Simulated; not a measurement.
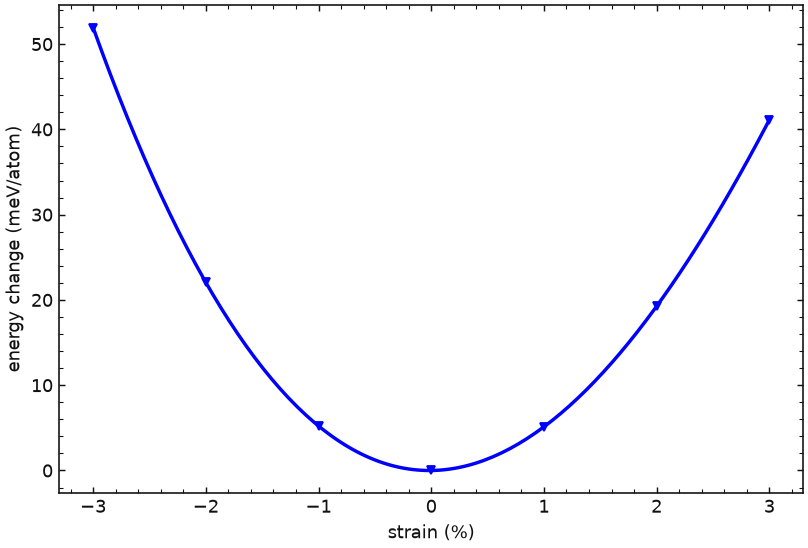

Calculation: energy, stress and cell of a relaxed crystal along a series of strains, atoms and what the cell freedom names relaxed within the symmetry; plane waves with PAW datasets, Γ-centred k mesh; energies extrapolated to zero smearing. Level: PBEsol, no spin polarisation.

wave cutoff 420 eV; k mesh 24×24×6; occupations Gaussian; smearing width 0.1 eV; strain kind biaxial in the ab plane; cell freedom length and tilt of c free.

Structure:
```xyz
4
Lattice="2.6754 0.0000 0.0000 -1.3377 2.3170 0.0000 0.0000 0.0000 8.7271" Properties=species:S:1:pos:R:3 pbc="T T T"
Rh    0.0000    0.0000    0.0000
Rh    0.0000    1.5447    2.1818
Rh    0.0000    0.0000    4.3636
Rh    1.3377    0.7723    6.5454
```

Caption: Energy change against strain for Rh, space group P6_3/mmc (No. 194).

The energy rises on both sides of the starting structure, which is therefore the lowest of these points. The energy change is 51.94 meV/atom at strain −3 % and 41.11 meV/atom at 3 %; the lowest computed point is at strain 0 % (0.00 meV/atom), and no other minimum shows. The solid is metallic at every point.

Wall times with 4 atoms in the input: PBEsol single point, 16 s; PBEsol cell relaxation (6 runs), 75 to 84 s each. They ran on one thread of Arm Neoverse V2. This isn't a like-for-like benchmark. The hosts were shared with other jobs. The program was a development build.
